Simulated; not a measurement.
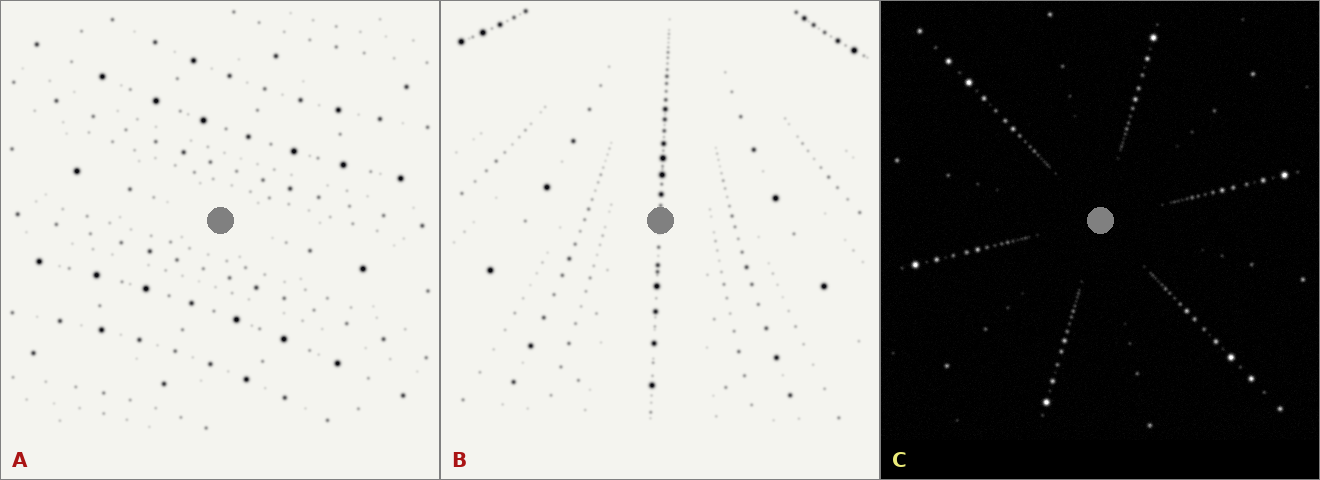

Simulated back-reflection Laue patterns (white X-rays, 0.45 to 2.2 Å, flat plate covering ±45° about the beam, kinematic intensities, seen from the source). Crystal: Re, space group P6_3/mmc (No. 194), a = 2.75 Å, c = 8.87 Å (hexagonal axes). Structure: coordinates from a relaxation with the program, DFT PBEsol, scalar-relativistic, plane waves, PAW.

> The directions [001], [100], [211] point towards the source, in some order. Which is which?

A: [100], symmetry 2mm (a twofold axis with two mirror lines). B: [211], symmetry m (one mirror line). C: [001], symmetry 6mm (a sixfold axis with mirror lines). The Laue class is 6/mmm.

The PBEsol cell relaxation behind this (4 atoms in its input) took 32 s of wall time on one thread (processor not recorded). The program was a development build.
